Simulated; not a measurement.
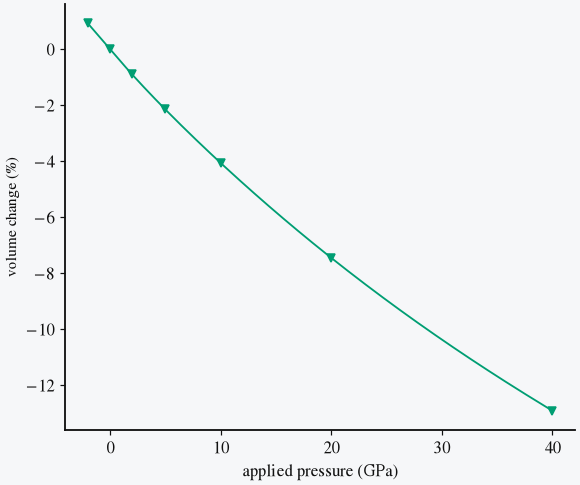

The picture above shows the volume change against applied pressure for Hf₃N₂, space group R-3m (No. 166).

The given structure:
```xyz
5
Lattice="1.5967 0.9218 7.7082 -1.5967 0.9218 7.7082 0.0000 -1.8437 7.7082" Properties=species:S:1:pos:R:3 pbc="T T T"
Hf    0.0000   -0.0001   18.0141
Hf    0.0000    0.0000    5.1105
Hf    0.0000    0.0000    0.0000
N     0.0000   -0.0001   14.1314
N     0.0000    0.0000    8.9932
```

How it was computed, with an electronic-structure code: volume, enthalpy and cell of a crystal along a series of hydrostatic pressures at zero temperature, keeping its symmetry; changes are against the given cell; the k mesh follows the cell and the gap; plane waves with PAW datasets, Γ-centred k mesh; energies extrapolated to zero smearing. Level: PBEsol, no spin polarisation.

wave cutoff 420 eV; occupations Gaussian; k mesh at zero pressure 12×12×12; smearing width at zero pressure 0.1 eV.

From this curve and the settings, what does the calculation give for the change of a and enthalpy change at the same points?

The change of a falls from 0.30 % at applied pressure −2 GPa to −4.38 % at 40 GPa. The enthalpy change rises from −0.17 eV/atom at applied pressure −2 GPa to 3.16 eV/atom at 40 GPa.

| applied pressure (GPa) | change of a (%) | enthalpy change (eV/atom) |
| --- | --- | --- |
| −2 | 0.30 | −0.17 |
| 0 | 0.00 | 0.00 |
| 2 | −0.30 | 0.17 |
| 5 | −0.71 | 0.42 |
| 10 | −1.35 | 0.83 |
| 20 | −2.48 | 1.63 |
| 40 | −4.38 | 3.16 |

Time and hardware: 7 timed runs behind this (inputs of 5 atoms) needed 3.9 to 8.6 min of wall time each (median 4 min), on 1 to 2 threads of Arm Neoverse V1 or Intel Xeon at 2.5 GHz (Skylake/Cascade Lake). For example: PBEsol cell relaxation, 8.6 min on 2 threads. Launch command of the longest: `dft run input.yaml --threads 2 --pin off --max-ram 5120MiB --backend cpu --events-out ev --progress --plain --runs-dir out`. The hosts were shared with other jobs. The program was a development build.
